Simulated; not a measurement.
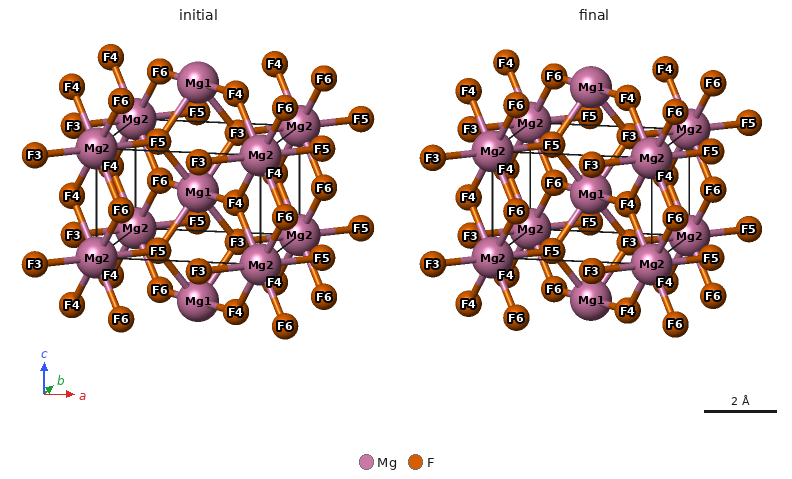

The structure of a crystal of MgF2 (built on the database structure type) before (left) and after (right) a relaxation, at one scale.

Style: ball-and-stick. Shown: the cell of the calculation, slightly off an axis.

Computed with DFT, LDA, plane waves, PAW.

The input:
```yaml
crystal:
  lattice:
    - [4.6975810162, 0.0, 0.0]
    - [0.0, 4.6975810162, 0.0]
    - [0.0, 0.0, 3.0929919523]
  atoms:
    - { symbol: Mg, position: [0.5, 0.5, 0.5] }
    - { symbol: Mg, position: [0.0, 0.0, 0.0] }
    - { symbol: F, position: [0.6964323208, 0.6964323208, 0.0] }
    - { symbol: F, position: [0.8035676792, 0.1964323208, 0.5] }
    - { symbol: F, position: [0.3035676792, 0.3035676792, 0.0] }
    - { symbol: F, position: [0.1964323208, 0.8035676792, 0.5] }
kpoints:
  mp_grid: { grid: [6, 6, 8] }
hamiltonian:
  xc: lda
scf:
  occupations: { method: fermi_dirac, width: 0.02 }
relax:
  f_tol: 0.005
  cell: {}
```

Run as
```bash
dft run input.yaml --threads 2 --pin off --max-ram 29491MiB --backend cpu --events-out ev --progress --plain --runs-dir out
```

Summarise the run.

The energy falls by 26.5 meV per atom in 5 accepted moves (7 points after the start). Largest force component: 0.06 eV/Å at the start, 0.00055 eV/Å at the end. Pressure: −8.24 GPa at the start and −0.03 GPa at the end. The SCF was repeated twice at an unchanged geometry on a basis and grid sized afresh for the cell, which shifted the energy by 3.4 meV per atom at most. The atoms keep their places relative to the cell (all moves are under 0.005 Å). The volume changes by −8.4 %, with a = b 4.698 → 4.556 Å (−3.0 %), c 3.093 → 3.012 Å (−2.6 %). Some distances before and after: Mg1–F4 2.017 → 1.952 Å, Mg1–F3 2.024 → 1.970 Å. The space group stays P4_2/mnm (No. 136).

Cost: the LDA relaxation behind this (6 atoms in its input) took 12 s of wall time on 2 threads of AMD EPYC 7R13 (Zen 3), with a peak memory of 0.51 GiB. The host was shared, so the time is rough. The program was a development build.
